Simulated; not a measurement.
# Ba$_{5}$Ti$_{4}$O$_{12}$: geometry relaxation (part 2 of 2)

The same run, continued: Ba$_{5}$Ti$_{4}$O$_{12}$ (slab, 21 atoms in the cell); DFT PBEsol, scalar-relativistic, plane waves, PAW, PAW set soft_1, no spin polarisation; cutoff 420 eV, 1×2×1 k-mesh, Fermi–Dirac smearing of 0.02 eV. The structure derives from an entry of the Crystallography Open Database. The run did not end well. The input holds or restrains some coordinates. It belongs to a series of runs on one base structure; here: start relaxed.

Geometry of the input (Å; fractional positions):
```
6.9327  0.0000  0.0000
0.0000  5.6946  0.0000
0.0000  0.0000  18.7248
Ba 0.0000  0.0000  0.0534
Ti 0.5000  0.9830  0.0534
O  0.6650  0.0110  0.1405
O  0.9934  0.7516  0.1850
O  0.3366  0.7516  0.0959
Ba 0.6650  0.5000  0.1405
Ti 0.1650  0.4830  0.1405
O  0.0000  0.5110  0.0534
O  0.3284  0.2516  0.0980
O  0.0016  0.2516  0.1829
Ba 0.3300  0.0000  0.2275
Ti 0.8300  0.9830  0.2275
O  0.9951  0.0110  0.3146
O  0.3235  0.7516  0.3591
O  0.6666  0.7516  0.2700
Ba 0.9951  0.5000  0.3146
Ti 0.4951  0.4830  0.3146
O  0.3300  0.5110  0.2275
O  0.6585  0.2516  0.2721
O  0.3317  0.2516  0.3570
Ba 0.3697  0.4971  0.5140
```

## Output, continued
```
relax step  19: F+E_penalty+E_count = -45966.63951678 eV  Δ(F+E_penalty+E_count) = -4.192e-2 eV  max|allowed force component| = 2.406e-1 eV/Å  Δτ_max = 0.1950 Å  (18 SCF iters, accepted)
preconditioner: auto → LDOS  [metal: Δε(μ)=0.037 eV  Ē_g=10.505 eV  σ=0.020 eV  W_gap=0.43  n_scr=110 (ndim 8)  ℏωp=15.5 eV  f_vac=0.519  D(μ)=21.23/eV (n_scr^D=148)  β→1.0]
relax step  20: F+E_penalty+E_count = -45966.67261687 eV  Δ(F+E_penalty+E_count) = -3.310e-2 eV  max|allowed force component| = 2.681e-1 eV/Å  Δτ_max = 0.2000 Å  (13 SCF iters, dr2 threshold 1.87e-5 eV, accepted)
preconditioner: auto → LDOS  [metal: Δε(μ)=0.014 eV  Ē_g=10.487 eV  σ=0.020 eV  W_gap=0.17  n_scr=110 (ndim 8)  ℏωp=15.5 eV  f_vac=0.520  D(μ)=27.30/eV (n_scr^D=218)  β→1.0]
relax step  21: F+E_penalty+E_count = -45966.68500914 eV  Δ(F+E_penalty+E_count) = -1.239e-2 eV  max|allowed force component| = 2.729e-1 eV/Å  Δτ_max = 0.2000 Å  (10 SCF iters, dr2 threshold 7.19e-5 eV, accepted)
preconditioner: auto → LDOS  [metal: Δε(μ)=0.042 eV  Ē_g=10.470 eV  σ=0.020 eV  W_gap=0.48  n_scr=110 (ndim 8)  ℏωp=15.5 eV  f_vac=0.520  D(μ)=21.35/eV (n_scr^D=148)  β→1.0]
relax step  22: F+E_penalty+E_count = -45966.68788931 eV  Δ(F+E_penalty+E_count) = -2.880e-3 eV  max|allowed force component| = 1.487e-1 eV/Å  Δτ_max = 0.0414 Å  (8 SCF iters, dr2 threshold 7.45e-5 eV, accepted)
preconditioner: auto → LDOS  [insulator: Δε(μ)=0.062 eV  Ē_g=10.461 eV  σ=0.020 eV  W_gap=0.65  n_scr=110 (ndim 8)  ℏωp=15.5 eV  f_vac=0.520  D(μ)=16.37/eV (n_scr^D=96)  ε∞_Penn≈3.2  β→1.0]
relax step  23: F+E_penalty+E_count = -45966.69420642 eV  Δ(F+E_penalty+E_count) = -6.317e-3 eV  max|allowed force component| = 1.118e-1 eV/Å  Δτ_max = 0.1668 Å  (12 SCF iters, dr2 threshold 6.56e-6 eV, accepted)
preconditioner: auto → LDOS  [metal: Δε(μ)=0.035 eV  Ē_g=10.457 eV  σ=0.020 eV  W_gap=0.41  n_scr=110 (ndim 8)  ℏωp=15.5 eV  f_vac=0.520  D(μ)=23.79/eV (n_scr^D=178)  β→1.0]
relax step  24: F+E_penalty+E_count = -45966.69652786 eV  Δ(F+E_penalty+E_count) = -2.321e-3 eV  max|allowed force component| = 8.732e-2 eV/Å  Δτ_max = 0.0951 Å  (16 SCF iters, accepted)
preconditioner: auto → LDOS  [insulator: Δε(μ)=0.047 eV  Ē_g=10.449 eV  σ=0.020 eV  W_gap=0.52  n_scr=110 (ndim 8)  ℏωp=15.5 eV  f_vac=0.520  D(μ)=20.50/eV (n_scr^D=144)  ε∞_Penn≈3.2  β→1.0]
[...]
SCF iter   7: F=—  HF=-45966.700152 eV  |F-HF|=—  |Δ(HF+E_count)|=   8.33e-8  Δρ=5.00e-5  dr2=6.03e-5  ethr=1.28e-7  ⟨swp⟩=2.0  Hψ=292  notcnv=0  defer=29
SCF iter   8: F=—  HF=-45966.699728 eV  |F-HF|=—  |Δ(HF+E_count)|=   4.24e-4  Δρ=2.84e-5  dr2=2.88e-5  ethr=3.55e-8  ⟨swp⟩=2.5  Hψ=317  notcnv=0  defer=29
SCF iter   9: F=—  HF=-45966.699731 eV  |F-HF|=—  |Δ(HF+E_count)|=   2.85e-6  Δρ=2.00e-5  dr2=2.25e-5  ethr=1.70e-8  ⟨swp⟩=2.5  Hψ=258  notcnv=0  defer=29
SCF iter  10: F=—  HF=-45966.699732 eV  |F-HF|=—  |Δ(HF+E_count)|=   1.65e-6  Δρ=1.68e-5  dr2=7.93e-6  ethr=1.32e-8  ⟨swp⟩=2.0  Hψ=215  notcnv=0  defer=29
SCF iter  11: F=—  HF=-45966.699734 eV  |F-HF|=—  |Δ(HF+E_count)|=   1.40e-6  Δρ=2.14e-5  dr2=1.02e-5  ethr=4.66e-9  ⟨swp⟩=2.5  Hψ=294  notcnv=0  defer=29
SCF iter  12: F=—  HF=-45966.699734 eV  |F-HF|=—  |Δ(HF+E_count)|=   1.39e-7  Δρ=8.96e-6  dr2=3.20e-6  ethr=4.66e-9  ⟨swp⟩=2.0  Hψ=265  notcnv=0  defer=29
SCF iter  13: F=—  HF=-45966.699734 eV  |F-HF|=—  |Δ(HF+E_count)|=   3.25e-7  Δρ=7.42e-6  dr2=1.49e-6  ethr=1.88e-9  ⟨swp⟩=1.5  Hψ=185  notcnv=0  defer=29
SCF iter  14: F=—  HF=-45966.699734 eV  |F-HF|=—  |Δ(HF+E_count)|=   2.02e-7  Δρ=5.43e-6  dr2=5.51e-7  ethr=8.76e-10  ⟨swp⟩=2.0  Hψ=219  notcnv=0  defer=29
SCF iter  15: F=-45966.699734 eV  HF=-45966.699734 eV  |F-HF|=2.42e-8  |Δ(HF+E_count)|=   7.02e-8  Δρ=1.72e-6  dr2=3.14e-8  ethr=5.88e-11  ⟨swp⟩=3.0  Hψ=803  notcnv=0
SCF 25 converged in 15 iterations: F = -45966.699734 eV  dr2 = 3.14e-8
relax step  25: F+E_penalty+E_count = -45966.69973437 eV  Δ(F+E_penalty+E_count) = -3.207e-3 eV  max|allowed force component| = 9.176e-2 eV/Å  Δτ_max = 0.1321 Å  (15 SCF iters, accepted)
```

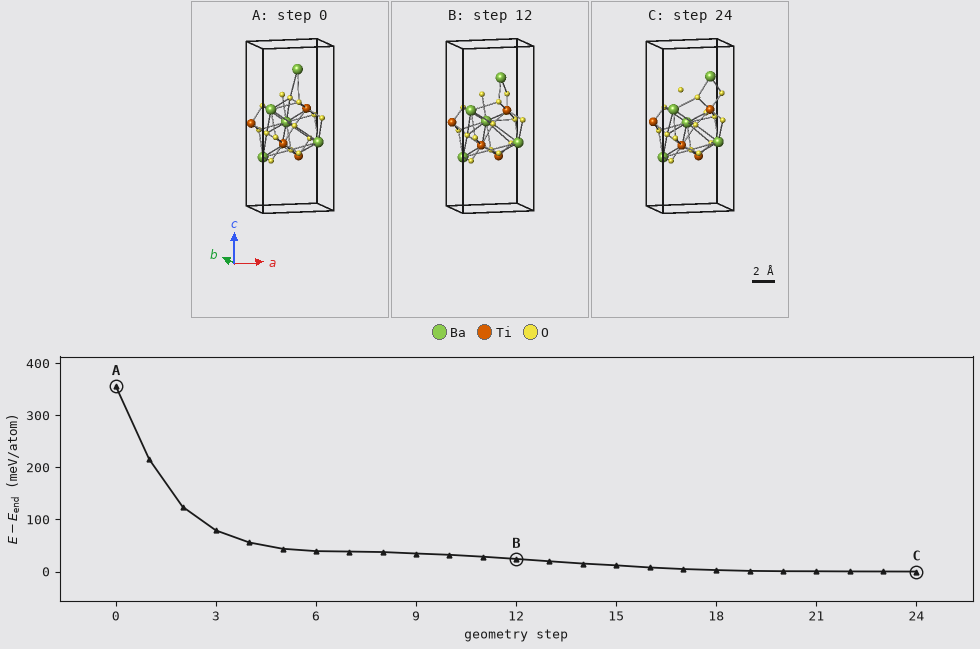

**Figure 1.** Frames of the restrained relaxation (ball-and-stick view of the cell of the calculation, with the vacuum cut short (origin shifted), seen slightly off an axis) above the curves, on which the letters mark them (the first geometry is step 0 here and step 1 in the log).

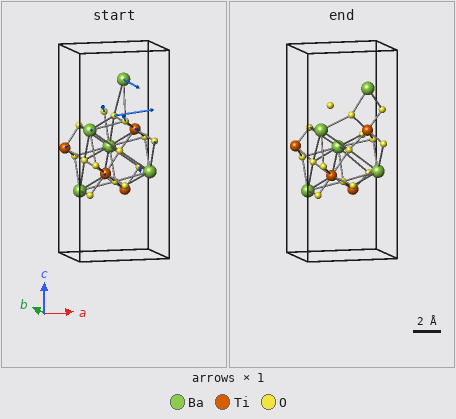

**Figure 2.** Before (left) and after (right) the restrained relaxation, at one scale (ball-and-stick view of the cell of the calculation, with the vacuum cut short (origin shifted), seen slightly off an axis). The blue arrows give the displacements, at true length. The relaxation stopped without meeting its thresholds, so the last structure isn't shown to be converged. After 24 geometry steps the energy has fallen by 356 meV per atom. The largest force component left free by the constraints goes from 5.4 to 0.092 eV/Å. The largest move is that of O14, 3.10 Å. Largest moves by element: O 3.10 Å, Ba 1.40 Å, Ti 0.37 Å. The cell stays as it was. Among the contacts that change: O14–Ba16 4.942 → 2.558 Å, Ba11–O14 2.842 → 4.886 Å, O14–Ba21 3.258 → 2.254 Å, O20–Ba21 3.266 → 2.323 Å. New near contacts form: O14–Ba16 (4.94 → 2.56 Å). Near contacts open: Ba11–O14 (2.84 → 4.89 Å), Ba11–O20 (2.82 → 3.69 Å), O14–Ba16 (2.82 → 4.96 Å). Among the angles that change: O14–Ti17–O18 86.7° → 170.0°, O14–Ti17–O19 177.1° → 98.0°, Ba16–O20–Ba21 96.0° → 148.2°. (Atoms are counted from 1 in the order of the input.)

```
Step failed. What follows is not a result of the run: it is the report of the last solve that finished, which converged after 15 SCF iterations.
Free energy (F): -45966.699734 eV
Harris-Foulkes:  -45966.699734 eV  (|F-HF|=2.42e-8)
Internal energy: -45966.668185 eV  (E = F + TS)
E sigma→0 (E₀):  -45966.683960 eV
Entropy (-TS):   -0.031549 eV (-1.502 meV/atom)
Fermi energy:    3.313667 eV
--- Per-component energies (eV) ---
  E_band       = -2125.181516
  E_kinetic    = 3936.028117
  E_local      = -83412.204213  (includes V_loc(G=0)·N_el)
  E_nonlocal   = 1344.646790
  E_hartree    = 39868.433040
  E_xc         = -2297.091914
  E_vxc        = -2315.891070  (∫ρ·V_xc dr)
  E_paw        = -31495.017548  (= ΣΔE_a)
  E_vpaw       = -1414.644035  (= ΣTr[D̂ρ^β])
  E_aug_tail   = 0.008839  (compensation charges beyond the density's cutoff)
  E_ewald      = 26086.790523
  E_core_change = 1.738181  (= ΣΔE_core)
  E_smearing   = -0.031549  (= −TS)
  E_closure    = 0.000000  (closes the sum)
  Σ components = -45966.699734   (vs F -45966.699734, Δ=0.00e0)
--- Forces (eV/Å), atoms counted from 1 ---
  atom   1  Ba     0.98901912    -0.09384360    -0.34439773
  atom   2  Ti    -3.97894839     0.57141415     3.04221359
  atom   3  O      0.02350557     0.00656769     0.03887013
  atom   4  O     -0.01296795     0.02663264    -0.00842541
  atom   5  O      1.44016435     0.93013769    -1.62874127
  atom   6  Ba    -0.02784281     0.02796624    -0.01425222
  atom   7  Ti     0.05682980    -0.00591732    -0.00740780
  atom   8  O      0.01046650    -0.09673705     0.42404444
  atom   9  O      1.50392258    -1.32927093    -1.52307052
  atom  10  O     -0.00243063     0.01760204     0.01259480
  atom  11  Ba     0.02257110    -0.02923601    -0.04692804
  atom  12  Ti    -0.03842822    -0.08435662     0.03138285
  atom  13  O     -0.01892606     0.02200655    -0.00926479
  atom  14  O     -0.06151987    -0.04253566     0.02151630
  atom  15  O      0.02259062     0.01187110    -0.02096415
  atom  16  Ba    -0.00801264     0.02702446     0.04017501
  atom  17  Ti    -0.06904670     0.00362514     0.05220658
  atom  18  O      0.02226857    -0.00671247     0.04692234
  atom  19  O      0.01928567    -0.01914903    -0.00846060
  atom  20  O      0.09176483     0.02185831    -0.04320281
  atom  21  Ba     0.01577272     0.04121688    -0.05476444
  max |Σ_I F_I| component: 1.64e-4 eV/Å
End of that report.
Error: geometry relaxation did not converge after 25 steps: max|allowed force component| = 9.18e-2 eV/Å (threshold 8.0e-2). Raise `relax.max_steps` over both its present limit and 25, loosen `relax.f_tol`, or start from a geometry closer to equilibrium. Where this run's directory can be resumed (`checkpoint.write`), a resume goes on for up to `relax.max_steps` more
```

## Trajectory as extended XYZ (Å, eV, eV/Å), 5 of the 25 frames kept, from step=1 to step=25
```
21
Lattice="6.9327 0.0000 0.0000 0.0000 5.6946 0.0000 0.0000 0.0000 18.7248" Properties=species:S:1:pos:R:3:forces:R:3 step=1 energy=-45959.22152
Ba    0.0000    0.0000    1.0000    0.5592  -0.2655   0.4574
Ti    3.4664    5.5978    1.0000   -3.0001   0.4367   6.4260
O     4.6104    0.0626    2.6300   -1.1934  -0.2265  -3.9830
O     6.8873    4.2799    3.4649    0.3436  -0.2789  -1.0440
O     2.3335    4.2799    1.7951    2.1147   1.6760  -2.3201
Ba    4.6104    2.8473    2.6300    0.5094  -0.2075   1.0463
Ti    1.1440    2.7505    2.6300   -2.4724   0.4257  -0.6226
O     0.0000    2.9099    1.0000    0.4536  -0.0328   1.4466
O     2.2769    1.4326    1.8349    1.9185  -1.7595  -2.1515
O     0.0112    1.4326    3.4251    0.2461   0.3380  -0.8328
Ba    2.2881    0.0000    4.2600   -0.2787  -0.2951   2.2510
Ti    5.7545    5.5978    4.2600    1.7130   0.2252   5.3793
O     6.8985    0.0626    5.8899   -1.8593  -0.1144  -2.9138
O     2.2426    4.2799    6.7248    1.6648  -2.6275   0.6001
O     4.6216    4.2799    5.0551    0.2247  -0.5328  -0.5246
Ba    6.8985    2.8473    5.8899    1.0308  -0.0681   0.2579
Ti    3.4321    2.7505    5.8899   -3.7157   0.1546  -0.9654
O     2.2881    2.9099    4.2600    0.2273  -0.3626  -0.1107
O     4.5650    1.4326    5.0948    0.1022   0.8321  -0.4903
O     2.2993    1.4326    6.6850    1.7106   2.5611   0.4304
Ba    2.5629    2.8310    9.6248   -0.3011   0.1215  -2.3308
21
Lattice="6.9327 0.0000 0.0000 0.0000 5.6946 0.0000 0.0000 0.0000 18.7248" Properties=species:S:1:pos:R:3:forces:R:3 step=7 energy=-45965.87540
Ba    0.0000    0.0000    1.0000    1.2602  -0.1209  -0.2259
Ti    3.4664    5.5978    1.0000   -4.6406   0.5543   3.5959
O     4.7262   -0.0162    2.1566    0.1141  -0.0216   0.0875
O     6.9716    4.3117    3.3207    0.0006   0.1573   0.0585
O     2.3335    4.2799    1.7951    1.8547   1.1073  -1.8060
Ba    4.5754    2.8161    2.5985    0.0773  -0.0657  -0.0609
Ti    0.9901    2.8163    2.4457    0.1125   0.0594   0.0369
O     0.0000    2.9099    1.0000   -0.4036  -0.0822  -0.1439
O     2.2769    1.4326    1.8349    1.7602  -1.4499  -1.7545
O    -0.0049    1.4462    3.3345   -0.0825  -0.2244   0.0529
Ba    2.2995   -0.0468    4.5381    0.0795   0.1339  -0.1036
Ti    5.8565    5.6475    4.3720   -0.2223   0.1685   0.0107
O     6.8675   -0.0103    5.7727    0.1215  -0.0234   0.0858
O     2.8625    4.1201    6.7936    0.1186  -0.0355   0.0118
O     4.7077    4.2044    4.7864    0.0008  -0.1145  -0.0957
Ba    6.8858    2.7965    5.7488    0.0590  -0.0283  -0.0593
Ti    3.4012    2.8074    5.6395   -0.1435  -0.0746   0.3571
O     2.2173    2.8778    4.2927   -0.0645  -0.0005   0.0257
O     4.6813    1.4485    4.8117   -0.0296   0.0285  -0.0107
O     2.6761    1.5640    6.7690    0.0316   0.0055  -0.0718
Ba    2.5766    2.8482    8.7086   -0.0043   0.0264   0.0073
21
Lattice="6.9327 0.0000 0.0000 0.0000 5.6946 0.0000 0.0000 0.0000 18.7248" Properties=species:S:1:pos:R:3:forces:R:3 step=13 energy=-45966.19011
Ba    0.0000    0.0000    1.0000    1.1928  -0.0517  -0.4050
Ti    3.4664    5.5978    1.0000   -4.4197   0.5675   3.3800
O     4.7319    0.0059    2.1511   -0.0343   0.0100   0.0360
O     6.9689    4.3594    3.2536   -0.0558   0.0110  -0.0073
O     2.3335    4.2799    1.7951    1.8525   1.0386  -1.7484
Ba    4.5879    2.8056    2.5845   -0.0159  -0.0121  -0.0120
Ti    0.9818    2.8423    2.4585    0.0344  -0.0269   0.0363
O     0.0000    2.9099    1.0000   -0.2569  -0.1493   0.0806
O     2.2769    1.4326    1.8349    1.5505  -1.2692  -1.3757
O    -0.0216    1.4649    3.3780    0.0352   0.0486  -0.0566
Ba    2.2702   -0.0206    4.3539   -0.0358  -0.0312  -0.0609
Ti    5.8385    5.6043    4.3695    0.0749  -0.0655   0.0258
O     6.8896   -0.1764    5.7495   -0.0451   0.0164  -0.0370
O     3.7651    3.7584    7.1374    0.1180  -0.4848   0.0946
O     4.6711    4.2111    4.6268   -0.0618   0.0035   0.0878
Ba    6.8720    2.7637    5.8102   -0.0174   0.0418   0.0312
Ti    3.4402    2.6789    5.7138    0.0449   0.2725   0.1993
O     2.1817    3.0549    4.4193   -0.0432  -0.0476  -0.0752
O     4.6267    1.4104    4.9082   -0.0254   0.0025  -0.0340
O     2.3258    1.6055    6.7008   -0.0030   0.1821   0.1654
Ba    2.8136    2.5395    8.8576    0.1123  -0.0554  -0.3211
21
Lattice="6.9327 0.0000 0.0000 0.0000 5.6946 0.0000 0.0000 0.0000 18.7248" Properties=species:S:1:pos:R:3:forces:R:3 step=19 energy=-45966.63952
Ba    0.0000    0.0000    1.0000    1.0633  -0.0929  -0.4911
Ti    3.4664    5.5978    1.0000   -4.2805   0.5559   3.2033
O     4.7220    0.0016    2.1637    0.0008  -0.0188   0.0154
O     6.9031    4.3410    3.2704    0.0425  -0.0375   0.0407
O     2.3335    4.2799    1.7951    1.6128   1.0270  -1.6933
Ba    4.5829    2.8240    2.5766   -0.0412  -0.0748   0.0510
Ti    0.9940    2.8158    2.4723    0.0193  -0.0164  -0.1351
O     0.0000    2.9099    1.0000   -0.0457  -0.1265   0.3737
O     2.2769    1.4326    1.8349    1.4420  -1.2294  -1.3793
O    -0.0343    1.4446    3.3561    0.0214  -0.0083   0.0416
Ba    2.2349   -0.0308    4.2617    0.0668   0.0622  -0.0329
Ti    5.8456    5.5638    4.3567   -0.0500   0.0905  -0.0013
O     6.8858   -0.1213    5.7419    0.0041   0.0138  -0.0304
O     4.6248    3.0806    7.2200   -0.0159  -0.1169   0.0169
O     4.5981    4.2263    4.7335   -0.0126  -0.0015   0.0604
Ba    6.9275    2.7173    5.8848    0.1345  -0.0127   0.0828
Ti    3.6078    2.6708    5.6990   -0.0017   0.0147   0.1007
O     2.2465    3.0312    4.3716   -0.0647  -0.0324  -0.0400
O     4.5549    1.3682    4.8121    0.0260  -0.0657  -0.0167
O     2.3395    1.8504    6.7914    0.0343   0.0591   0.0739
Ba    3.4192    2.0308    8.8728    0.0445   0.0106  -0.2406
21
Lattice="6.9327 0.0000 0.0000 0.0000 5.6946 0.0000 0.0000 0.0000 18.7248" Properties=species:S:1:pos:R:3:forces:R:3 step=25 energy=-45966.69973
Ba    0.0000    0.0000    1.0000    0.9890  -0.0938  -0.3444
Ti    3.4664    5.5978    1.0000   -3.9789   0.5714   3.0422
O     4.7162   -0.0179    2.1769    0.0235   0.0066   0.0389
O     6.9437    4.3106    3.3372   -0.0130   0.0266  -0.0084
O     2.3335    4.2799    1.7951    1.4402   0.9301  -1.6287
Ba    4.5968    2.8185    2.6564   -0.0278   0.0280  -0.0143
Ti    1.0210    2.8246    2.4532    0.0568  -0.0059  -0.0074
O     0.0000    2.9099    1.0000    0.0105  -0.0967   0.4240
O     2.2769    1.4326    1.8349    1.5039  -1.3293  -1.5231
O    -0.0155    1.4159    3.3541   -0.0024   0.0176   0.0126
Ba    2.3506   -0.0091    4.2059    0.0226  -0.0292  -0.0469
Ti    5.9609    5.6371    4.4030   -0.0384  -0.0844   0.0314
O     7.0463   -0.0428    5.7484   -0.0189   0.0220  -0.0093
O     4.9681    2.9091    7.2581   -0.0615  -0.0425   0.0215
O     4.6529    4.2872    4.8758    0.0226   0.0119  -0.0210
Ba    7.1310    2.7807    5.8990   -0.0080   0.0270   0.0402
Ti    3.7831    2.7794    5.7660   -0.0690   0.0036   0.0522
O     2.4009    2.9356    4.3281    0.0223  -0.0067   0.0469
O     4.6225    1.3734    4.8907    0.0193  -0.0191  -0.0085
O     2.4325    2.3929    7.0114    0.0918   0.0219  -0.0432
Ba    3.6625    2.2649    8.9781    0.0158   0.0412  -0.0548
```

## What the run reported

```tsv
quantity	value
outcome	not converged
hardware	1 thread of Intel Xeon @ 2.50GHz (Skylake/Cascade Lake), 32 GiB of memory available, shared host
wall time	5.2 min
peak memory	1.1 GiB
```

## What went wrong

The run did not converge: “geometry relaxation did not converge after 25 steps: max|allowed force component| = 9.18e-2 eV/Å (threshold 8.0e-2). Raise `relax.max_steps` over both its present limit and 25, loosen `relax.f_tol`, or start from a geometry closer to equilibrium …” Its last values aren't those of a finished run. Warnings of the run: the PAW datasets were made with another functional.
